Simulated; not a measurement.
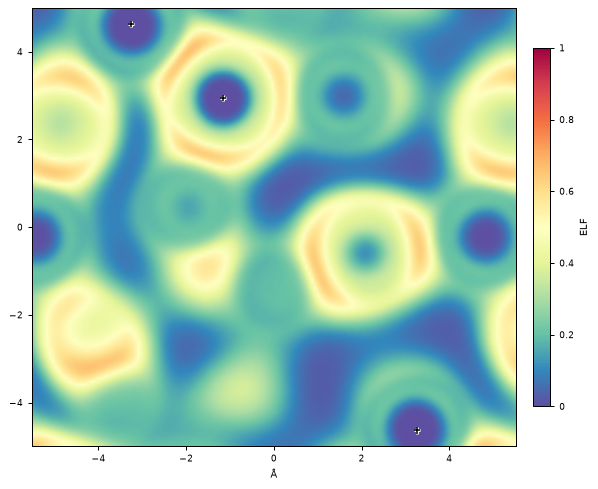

The ELF on a plane through atoms (crosses mark nuclei in the plane).

Method: DFT PBE, scalar-relativistic, plane waves, PAW.

Candidates:
A. ZnSb, a = 6.28 Å, b = 7.81 Å, c = 8.22 Å, α = 90.00°, β = 90.00°, γ = 90.00°. Space group Pbca.
B. Ga15IrO24 (cell with a defect), a = 7.64 Å, b = 7.76 Å, c = 8.52 Å, α = 72.52°, β = 75.43°, γ = 67.18°. Spin-polarised.
C. LaBi (slab), a = 4.71 Å, b = 4.71 Å, c = 18.33 Å, α = 90.00°, β = 90.00°, γ = 90.00°. 

Question: Which candidate gave the map?

Answer: Candidate A: ZnSb on the (111) plane of the conventional cell, which holds Zn and Sb. Zn–Sb (2.70 Å): the ELF peaks at about 0.65 between the atoms.

Run times: 3 timed runs behind this (inputs of 4 to 40 atoms) took 73 to 81 s of wall time each, on 1 to 8 threads of various Arm Neoverse and Intel Xeon processors. The hosts were shared, so the times are rough. The program was a development build.
